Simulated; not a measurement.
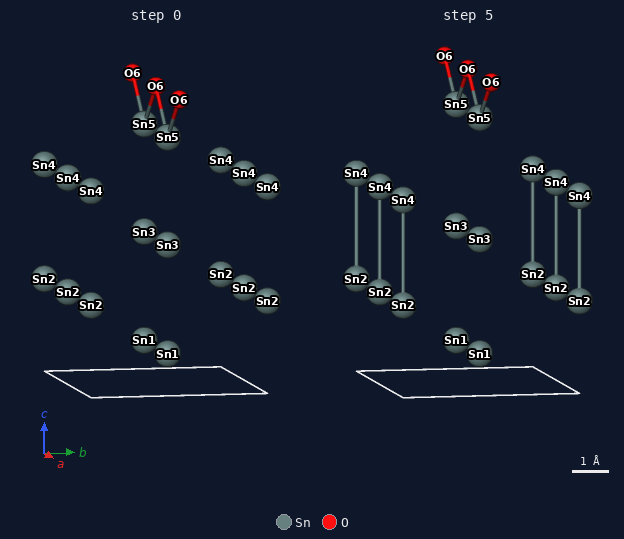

The structure of a slab of composition Sn5O (cut from the I4/mmm phase) before (left) and after (right) a constrained relaxation, at one scale.

A ball-and-stick model of the 2 × 1 repeat of the cell, outlined in the plane, without the vacuum, seen slightly off an axis.

Case: O put at a bridge Sn-Sn site. The slab is the (1 0 0) face of Sn with O on it. 2 atoms are held fixed.

These are results of DFT PBEsol, scalar-relativistic, plane waves, PAW, not measurements. Settings: plane-wave cutoff 420 eV; k-point mesh 9 × 6 × 1; occupations gaussian; smearing width 0.1 eV; no spin polarisation; dipole correction; atoms relaxed in a fixed cell; force threshold 0.03 eV/Å; at most 70 steps.

**Describe what moved and what it gained.**

The largest move is that of Sn5, 0.56 Å along the normal (+c). By element the largest moves are Sn 0.56 Å, O 0.49 Å. The cell stays as it was. Some distances before and after: Sn2–Sn4 3.236 → 2.985 Å, Sn5–O6 2.050 → 2.008 Å. Among the angles between lasting bonds that change: Sn5–O6–Sn5 104.2° → 107.3°, O6–Sn5–O6 104.2° → 107.3°. The energy falls by 0.209 eV per cell of the calculation in 4 accepted moves (5 points after the start). Largest force component left free by the constraints: 1.3 eV/Å at the start, 0.02 eV/Å at the end. 1 step only repeated the SCF at the same geometry.

Limits of the set-up: the periodic images lie only 3.2 Å apart, so the values are limited by the cell's size.

Time and hardware: the PBEsol relaxation behind this (6 atoms in its input) needed 2.2 min of wall time on 2 threads of Arm Neoverse V2, with a peak memory of 0.73 GiB. Command: `dft run input.yaml --threads 2 --pin off --max-ram 5120MiB --backend cpu --events-out ev --progress --plain --runs-dir out`. The host was shared, and the program was a development build.
